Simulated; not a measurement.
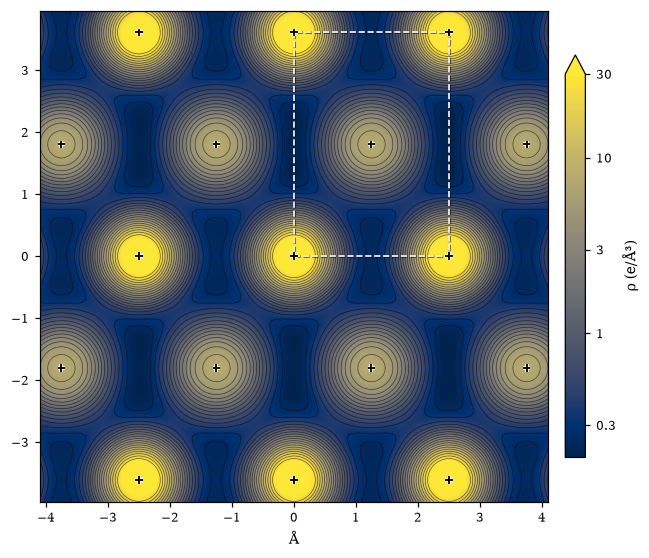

The valence charge density (pseudo) on a plane through atoms (crosses mark nuclei in the plane).

The calculation used an electronic-structure code, Kohn-Sham DFT of a periodic cell, PBE, built-in PAW.

Candidates:
A. Nb$_{3}$Au, a = 5.21 Å, b = 5.21 Å, c = 5.21 Å, α = 90.00°, β = 90.00°, γ = 90.00°. Space group Pm-3n; computed pressure about 3 GPa in this cell.
B. BaTiO$_{3}$, a = 5.60 Å, b = 5.71 Å, c = 4.02 Å, α = 90.00°, β = 90.00°, γ = 90.00°. Space group Cmm2; not relaxed (largest force 0.3 eV/Å); computed pressure about 2 GPa in this cell.
C. CuO, a = 2.55 Å, b = 2.55 Å, c = 2.50 Å, α = 90.00°, β = 90.00°, γ = 90.00°. Space group P4/mmm; a generated structure, not necessarily the stable one; built by placing these elements on a known structure type; computed pressure about 27 GPa in this cell.

### Which system is this?

Candidate C: CuO on the (110) plane of the conventional cell, which holds Cu and O. Cu–O (2.20 Å): the density is about 0.38 e/Å³ at the midpoint.

Wall-clock times: PBE band structure (2 atoms), 1.6 s on 2 threads; PBE single point (2 runs, 5 to 8 atoms), 4 s each on 2 to 4 threads. They ran on Arm Neoverse N1 or Arm Neoverse V1. This isn't a like-for-like benchmark. The hosts were shared, so the times are rough. The program was a development build.
